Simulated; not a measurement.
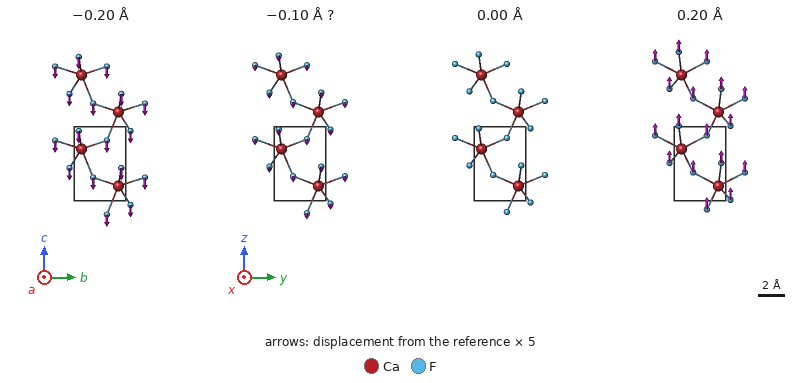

Energy scan for a crystal of CaF$_{2}$ (Pmc2_1), in which the whole F sublattice is shifted rigidly, along Cartesian [0 0 1], all else fixed. Style: ball-and-stick. Shown: the cell of the calculation, repeated 1 × 1 × 2 with one cell outlined, along the a axis. Purple arrows: displacements from the reference.

Computed with an electronic-structure code, DFT r2SCAN, scalar-relativistic, plane waves, PAW. Settings: plane-wave cutoff 500 eV; k-point mesh 8 × 6 × 4; occupations gaussian; smearing width 0.05 eV; no spin polarisation. Energies (free energies at the smearing named) are counted from the relaxed crystal.

```
displacement (Å)  E − E(ref) (meV/cell)
          −0.200                  202.2
          −0.150                  115.8
          −0.100                      ?
          −0.050                   13.5
           0.000                    0.0
           0.050                   14.1
           0.100                   58.5
           0.150                  136.9
           0.175                  190.2
           0.200                  253.7
```

### Estimate the missing energy from the other rows, and compare with the calculation.

A straight line between the two neighbours gives 64.7 meV/cell. A cubic through the four nearest rows (−0.200, −0.150, −0.050, 0.000) gives, with Lagrange weights, (−0.1667)(202.2) + (0.6667)(115.8) + (0.6667)(13.5) + (−0.1667)(0.0) = 52.5 meV/cell. The calculation gives 52.6 meV/cell, so the cubic is 0.1 meV/cell too low and the straight line 12.1 meV/cell too high, as the curve bends upwards here.

The whole profile:

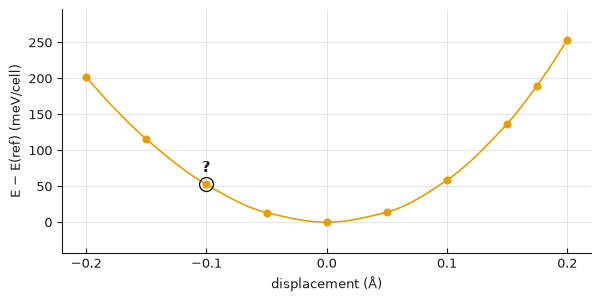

Time and hardware: 10 of the runs behind this (r2SCAN single point; inputs of 6 atoms) needed 21 to 30 s of wall time each (median 26 s), on one thread of Intel Xeon Platinum 8488C (Sapphire Rapids). Launch command: `dft run input.yaml --threads 1 --pin off --max-ram 2560MiB --backend cpu --events-out ev --progress --plain --runs-dir out`. The hosts were shared, and the program was a development build.
